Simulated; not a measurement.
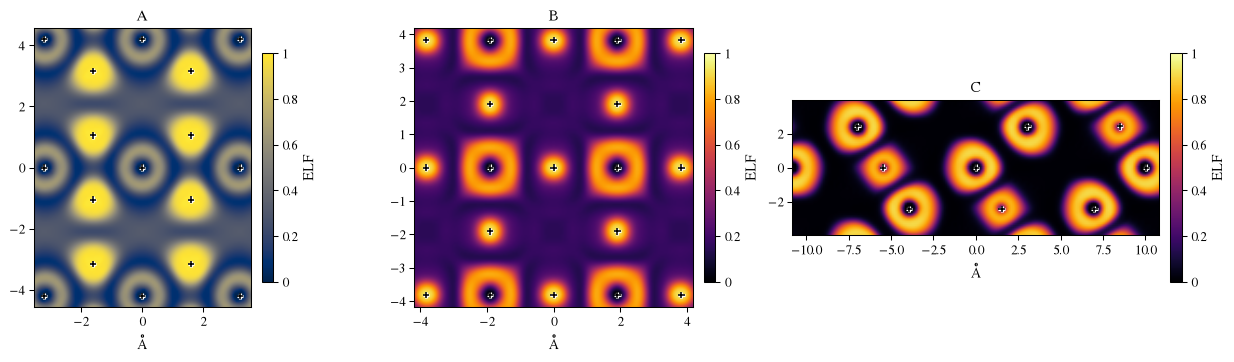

The ELF of 3 systems, each on a plane through atoms (crosses mark nuclei in the plane).

The calculation used an electronic-structure code, DFT PBE, scalar-relativistic, plane waves, PAW.

System 1: Cs2O, the (110) plane of the conventional cell. Space group R-3m; changed on purpose from its base cell (volume × 0.91, shape and atoms relaxed).

```
Cs O
1.0
     4.21228    0.00000    0.00000
    -2.10614    3.64794    0.00000
     0.00000    0.00000   20.94723
Cs O
6 3
Direct
  0.00000 0.00000 0.26081
  0.66667 0.33333 0.59414
  0.33333 0.66667 0.92748
  0.66667 0.33333 0.07252
  0.33333 0.66667 0.40586
  0.00000 0.00000 0.73919
  0.00000 0.00000 0.00000
  0.66667 0.33333 0.33333
  0.33333 0.66667 0.66667
```

System 2: Cu3N, the (001) plane of the conventional cell. Space group Pm-3m; computed without spin polarisation.

System 3: TiH2, the (010) plane of the conventional cell. Space group I4/mmm; computed without spin polarisation.

```
CELL_PARAMETERS angstrom
3.20166 0.00000 0.00000
0.00000 3.20166 0.00000
0.00000 0.00000 4.20828
ATOMIC_POSITIONS crystal
Ti 0.00000 0.00000 0.00000
Ti 0.50000 0.50000 0.50000
H 0.00000 0.50000 0.25000
H 0.50000 0.00000 0.75000
H 0.50000 0.00000 0.25000
H 0.00000 0.50000 0.75000
```

Which map belongs to which system?

Panel A is system 3, TiH2: the plane holds Ti and H. Ti–H (1.92 Å): the ELF climbs to about 1 towards the hydrogen. Panel B is system 2, Cu3N: the plane holds Cu and N. Cu–N (1.91 Å): the ELF peaks at about 0.80 in the valence shell of N, 0.6 Å from its nucleus, and is about 0.30 at the midpoint. Panel C is system 1, Cs2O: the plane holds Cs and O. Cs–O (2.87 Å): the ELF is about 0.15 at the midpoint; a closed-shell, largely ionic contact.

Wall time of the runs: PBE cell relaxation (2 runs, 3 to 4 atoms), 21 to 24 s each; PBE fixed-volume relaxation (3 atoms), 73 s. They ran on one thread of Intel Xeon 6975P-C (Granite Rapids). Launch command: `dft run input.yaml --threads 1 --pin off --max-ram 2560MiB --backend cpu --events-out ev --progress --plain --runs-dir out`. Each time covers all that its run computed. The hosts were shared, and the program was a development build.
